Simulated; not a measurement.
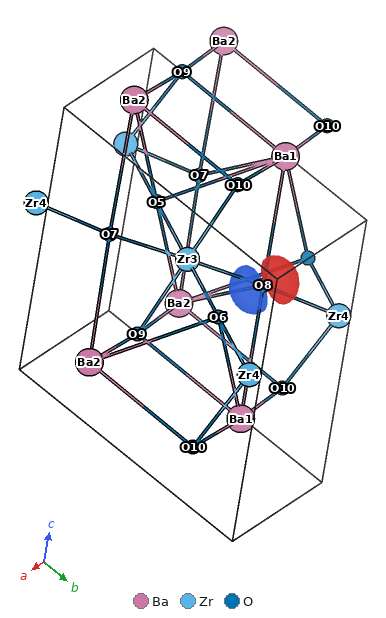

BaZrO3: one atom of the 10-atom cell (and its periodic copies) was moved a little. Density after less density before, blue at +0.2 and red at −0.2 e/Å³, seen slightly off an axis; cell a = 5.96 Å, b = 5.96 Å, c = 5.96 Å, α = 120.03°, β = 120.03°, γ = 89.95°. The lobes lie largely inside the PAW sphere, where the density is a smoothed one.

Space group I4/mcm; the calculation finds a residual pressure of about −3 GPa at this fixed cell. The cell comes from a database of computed structures, not from a measurement.

These are results of an electronic-structure code, DFT PBEsol, scalar-relativistic, plane waves, PAW, not measurements.

**Which atom moved, and which way?**

O8 moved towards the blue lobe, to the left in the picture. In the run the shift was 0.05 Å roughly along [−1 −2 −2] in the axes of the cell drawn.

**How much does the computed force on the atom change?**

The force on it changes by 0.29 eV/Å along the move, against it: a stiffness of about 5.7 eV/Å² for this sublattice shift.

Time and hardware: of two timed runs behind this (inputs of 10 atoms), the shorter took 71 s of wall time and the longer 2.5 min, on 2 threads of Arm Neoverse N1. The hosts were shared, so the times are rough. The program was a development build.
